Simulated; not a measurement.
# What a change does: single-point calculation on HfIr$_{3}$

System: HfIr$_{3}$ (Pm-3m, 4 atoms in the cell).
Method of run A: DFT PBE, scalar-relativistic, plane waves, PAW, no spin polarisation.

The structure derives from an entry of the Crystallography Open Database. Text and figures count atoms from 1; the logs count them from 0 in places.

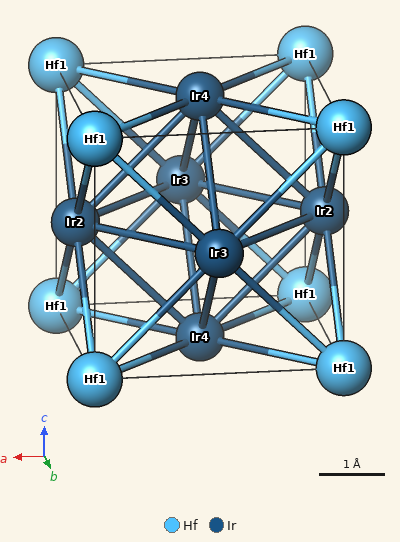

Figure 1. The input geometry (ball-and-stick view of the cell of the calculation, seen at an oblique angle; atoms are numbered from 1 in the order of the input). Near neighbours in the crystal (not all of them lie inside the picture): Hf has 12 Ir at 2.78 Å; Ir has 4 Hf at 2.78 Å and 8 Ir at 2.78 Å.

## Input, run A
```yaml
crystal:
  lattice:
    - [3.926, 0.0, 0.0]
    - [0.0, 3.926, 0.0]
    - [0.0, 0.0, 3.926]
  atoms:
    - { symbol: Hf, position: [0.0, 0.0, 0.0] }
    - { symbol: Ir, position: [0.0, 0.5, 0.5] }
    - { symbol: Ir, position: [0.5, 0.0, 0.5] }
    - { symbol: Ir, position: [0.5, 0.5, 0.0] }
basis:
  ecutwfc: 420
kpoints:
  mp_grid: { grid: [6, 6, 6] }
hamiltonian:
  xc: pbe
scf:
  occupations: { method: gaussian, width: 0.1 }
output:
  forces: true
  stress: true
  eigenvalues: true
```

Launched with:
```bash
dft run input.yaml --threads 1 --pin off --max-ram 2560MiB --backend cpu --events-out ev --progress --plain --runs-dir out
```

Hardware: 1 thread of Arm Neoverse V1, 24 GiB of memory available, shared host.

## Output, shortened to warnings, some set-up lines, iterations and results (run A)
```
Basis set: ecut = 420 eV, 1213 PW (Γ), exchange–correlation on 54×54×54 points (8 copies of the dense FFT grid, shifted against one another)
Symmetry: 48 space group operations
k-points: 20 of 216
Initial density: superposition of atomic densities (neutral atoms: chi_scale 0, normalization atom), corrected by the library's trained network
[...]
SCF iter   1: F=—  HF=-51530.318014 eV  |F-HF|=—  |Δ(HF+E_count)|=         —  Δρ=3.97e-3  dr2=3.57e-3  ethr=1.77e-3  ⟨swp⟩=5.4  Hψ=2890  notcnv=0  defer=1
SCF iter   2: F=—  HF=-51530.320479 eV  |F-HF|=—  |Δ(HF+E_count)|=   2.47e-3  Δρ=2.19e-3  dr2=1.43e-3  ethr=4.63e-6  ⟨swp⟩=2.8  Hψ=1888  notcnv=0  defer=3
SCF iter   3: F=—  HF=-51530.320884 eV  |F-HF|=—  |Δ(HF+E_count)|=   4.04e-4  Δρ=4.20e-4  dr2=2.04e-4  ethr=1.85e-6  ⟨swp⟩=2.1  Hψ=1289  notcnv=0  defer=3
SCF iter   4: F=—  HF=-51530.320797 eV  |F-HF|=—  |Δ(HF+E_count)|=   8.68e-5  Δρ=2.33e-4  dr2=4.09e-5  ethr=2.65e-7  ⟨swp⟩=2.0  Hψ=1550  notcnv=0  defer=3
SCF iter   5: F=—  HF=-51530.320849 eV  |F-HF|=—  |Δ(HF+E_count)|=   5.20e-5  Δρ=7.48e-5  dr2=3.26e-6  ethr=5.31e-8  ⟨swp⟩=2.0  Hψ=1290  notcnv=0  defer=3
SCF iter   6: F=-51530.320849 eV  HF=-51530.320849 eV  |F-HF|=1.87e-8  |Δ(HF+E_count)|=   2.34e-8  Δρ=1.60e-5  dr2=8.65e-8  ethr=1.30e-10  ⟨swp⟩=6.3  Hψ=4488  notcnv=0
SCF 1 converged in 6 iterations: F = -51530.320849 eV  dr2 = 8.65e-8
SCF converged after 6 iterations
Free energy (F): -51530.320849 eV
Harris-Foulkes:  -51530.320849 eV  (|F-HF|=1.87e-8)
Internal energy: -51530.305029 eV  (E = F + TS)
E sigma→0 (E₀):  -51530.312939 eV
Entropy (-TS):   -0.015820 eV (-3.955 meV/atom)
Fermi energy:    24.792294 eV
--- Per-component energies (eV) ---
  E_band       = -74.302035
  E_kinetic    = 2298.560696
  E_local      = -7865.489084  (includes V_loc(G=0)·N_el)
  E_nonlocal   = -1024.754078
  E_hartree    = 3482.489268
  E_xc         = -1107.508396
  E_vxc        = -1171.187414  (∫ρ·V_xc dr)
  E_paw        = -34599.498906  (= ΣΔE_a)
  E_vpaw       = 723.582595  (= ΣTr[D̂ρ^β])
  E_aug_tail   = 0.000182  (compensation charges beyond the density's cutoff)
  E_ewald      = -12714.104712
  E_smearing   = -0.015820  (= −TS)
  E_closure    = 0.000000  (closes the sum)
  Σ components = -51530.320849   (vs F -51530.320849, Δ=0.00e0)
--- Forces (eV/Å), atoms counted from 1 ---
  atom   1  Hf     0.00000000    -0.00000000    -0.00000000
  atom   2  Ir     0.00000000    -0.00000000    -0.00000000
  atom   3  Ir     0.00000000    -0.00000000     0.00000000
  atom   4  Ir     0.00000000    -0.00000000    -0.00000000
  max |Σ_I F_I| component: 2.10e-28 eV/Å
--- Stress (GPa, compression-positive) ---
        9.501757      -0.000000       0.000000
        0.000000       9.501757       0.000000
        0.000000       0.000000       9.501757
  P = ⅓ Tr σ = 9.5018 GPa (95.018 kbar)
```

For run B the input was changed thus:
```diff
-  mp_grid: { grid: [6, 6, 6] }
+  mp_grid: { grid: [12, 12, 12] }
+  populations: true
```

How does run B compare with run A?

The free energy of run B is 0.30 meV per atom higher, which measures how much it depends on this numerical setting. The SCF takes 7 iterations against 6. The irreducible k-points go from 20 to 84. On the same kind of shared host run B took about 4.8 times as long.

## Output, shortened to warnings, some set-up lines, iterations and results (run B)
```
Basis set: ecut = 420 eV, 1213 PW (Γ), exchange–correlation on 54×54×54 points (8 copies of the dense FFT grid, shifted against one another)
Symmetry: 48 space group operations
k-points: 84 of 1728
Initial density: superposition of atomic densities (neutral atoms: chi_scale 0, normalization atom), corrected by the library's trained network
[...]
SCF iter   1: F=—  HF=-51530.317168 eV  |F-HF|=—  |Δ(HF+E_count)|=         —  Δρ=5.17e-3  dr2=5.02e-3  ethr=1.77e-3  ⟨swp⟩=5.5  Hψ=12260  notcnv=0  defer=6
SCF iter   2: F=—  HF=-51530.319274 eV  |F-HF|=—  |Δ(HF+E_count)|=   2.11e-3  Δρ=2.66e-3  dr2=1.43e-3  ethr=6.53e-6  ⟨swp⟩=2.0  Hψ=5841  notcnv=0  defer=8
SCF iter   3: F=—  HF=-51530.319629 eV  |F-HF|=—  |Δ(HF+E_count)|=   3.55e-4  Δρ=4.48e-4  dr2=1.59e-4  ethr=1.86e-6  ⟨swp⟩=2.3  Hψ=6138  notcnv=0  defer=8
SCF iter   4: F=—  HF=-51530.319582 eV  |F-HF|=—  |Δ(HF+E_count)|=   4.73e-5  Δρ=2.47e-4  dr2=4.40e-5  ethr=2.06e-7  ⟨swp⟩=2.0  Hψ=6332  notcnv=0  defer=8
SCF iter   5: F=—  HF=-51530.319641 eV  |F-HF|=—  |Δ(HF+E_count)|=   5.91e-5  Δρ=6.85e-5  dr2=5.48e-6  ethr=5.71e-8  ⟨swp⟩=2.0  Hψ=5309  notcnv=0  defer=8
SCF iter   6: F=—  HF=-51530.319640 eV  |F-HF|=—  |Δ(HF+E_count)|=   9.67e-7  Δρ=1.80e-5  dr2=2.49e-7  ethr=7.11e-9  ⟨swp⟩=2.0  Hψ=4852  notcnv=0  defer=8
SCF iter   7: F=-51530.319640 eV  HF=-51530.319640 eV  |F-HF|=6.82e-9  |Δ(HF+E_count)|=   1.79e-8  Δρ=3.18e-6  dr2=9.47e-9  ethr=1.30e-10  ⟨swp⟩=7.1  Hψ=13969  notcnv=0
SCF 1 converged in 7 iterations: F = -51530.319640 eV  dr2 = 9.47e-9
SCF converged after 7 iterations
Free energy (F): -51530.319640 eV
Harris-Foulkes:  -51530.319640 eV  (|F-HF|=6.82e-9)
Internal energy: -51530.304313 eV  (E = F + TS)
E sigma→0 (E₀):  -51530.311977 eV
Entropy (-TS):   -0.015327 eV (-3.832 meV/atom)
Fermi energy:    24.833315 eV
--- Per-component energies (eV) ---
  E_band       = -74.386731
  E_kinetic    = 2298.565274
  E_local      = -7865.417214  (includes V_loc(G=0)·N_el)
  E_nonlocal   = -1024.730743
  E_hartree    = 3482.394586
  E_xc         = -1107.506561
  E_vxc        = -1171.184132  (∫ρ·V_xc dr)
  E_paw        = -34599.505126  (= ΣΔE_a)
  E_vpaw       = 723.593137  (= ΣTr[D̂ρ^β])
  E_aug_tail   = 0.000182  (compensation charges beyond the density's cutoff)
  E_ewald      = -12714.104712
  E_smearing   = -0.015327  (= −TS)
  E_closure    = -0.000000  (closes the sum)
  Σ components = -51530.319640   (vs F -51530.319640, Δ=0.00e0)
--- Forces (eV/Å), atoms counted from 1 ---
  atom   1  Hf     0.00000000    -0.00000000    -0.00000000
  atom   2  Ir     0.00000000     0.00000000     0.00000000
  atom   3  Ir     0.00000000    -0.00000000    -0.00000000
  atom   4  Ir     0.00000000     0.00000000    -0.00000000
  max |Σ_I F_I| component: 1.30e-28 eV/Å
--- Stress (GPa, compression-positive) ---
        9.544174       0.000000       0.000000
       -0.000000       9.544174       0.000000
        0.000000       0.000000       9.544174
  P = ⅓ Tr σ = 9.5442 GPa (95.442 kbar)
--- Löwdin populations: 4 sites ---
  site symbol       q [e]
     0     Hf     26.1275
     1     Ir     16.7590
     2     Ir     16.7590
     3     Ir     16.7590
  spilling = 0.007734 (of n_electrons = 77.000000)
```

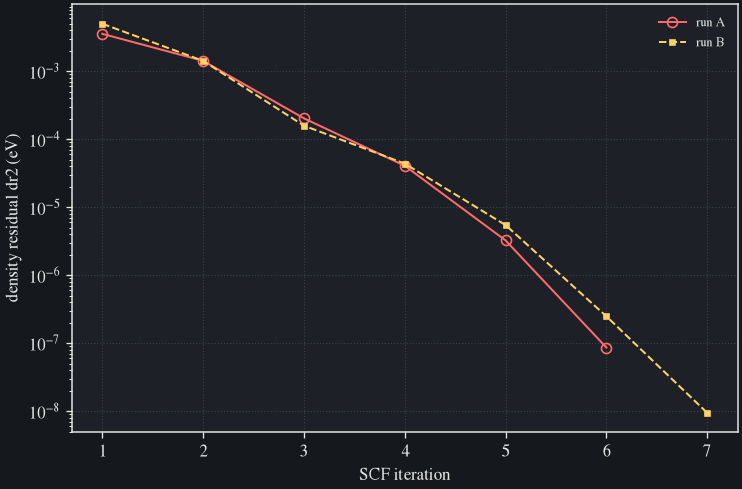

Figure 2. Convergence of the two runs: density residual dr2 against the SCF iteration. Run A takes 6 iterations in all, and run B takes 7.

## The two runs side by side

```tsv
quantity	run A	run B
outcome	converged	converged
free energy per atom (eV)	−12882.5802	−12882.5799
energy per atom, smearing taken to zero (eV)	−12882.5782	−12882.5780
gap on the mesh (eV)	0.00	0.00
pressure (GPa)	9.50	9.54
largest force (eV/Å)	0.000	0.000
SCF iterations	6	7
irreducible k-points	20	84
plane waves at Γ	1213	1213
wall time (shared host)	3.3 s	16 s
```

For both runs: Spin–orbit coupling is left out, which matters for Hf and Ir. The cell is under a pressure of 9.5 GPa at this level, so it is not at its equilibrium volume.
